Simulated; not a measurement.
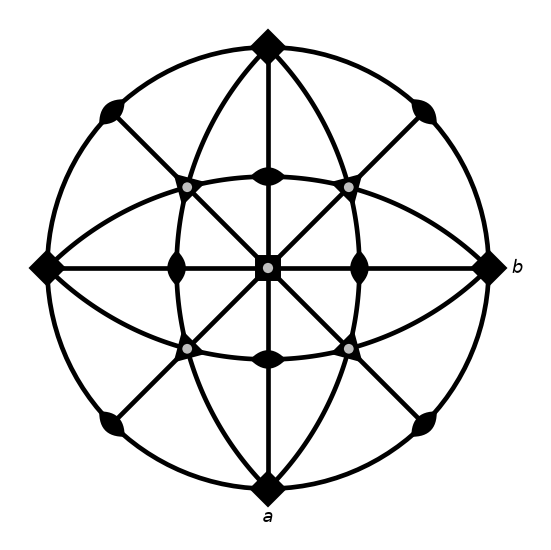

Stereographic projection: heavy lines are mirror planes (a heavy rim: a mirror in the plane of the page); lens, triangle, square and hexagon are 2-, 3-, 4- and 6-fold axes, a lens in an open square is −4, a triangle in an open hexagon −6; thin dashed diameters join the ends of axes that lie in the page; a small open circle marks inversion. The c axis points at the viewer. Computed from the symmetry operations of a computed or model structure of composition LiAl3.

Question: Identify the point group and its elements.

Answer: m-3m (Oh), order 48, cubic system: three fourfold axes, four threefold axes, six twofold axes, nine mirror planes, an inversion centre.

Question: Can such a crystal be piezoelectric, pyroelectric or chiral?

Answer: It is centrosymmetric, so neither piezoelectric nor pyroelectric; it is not chiral.

Timing: the PBE cell relaxation behind this (4 atoms in its input) needed 7.4 s of wall time on one thread of Intel Xeon Gold 6455B (Sapphire Rapids). The host was shared, and the program was a development build.
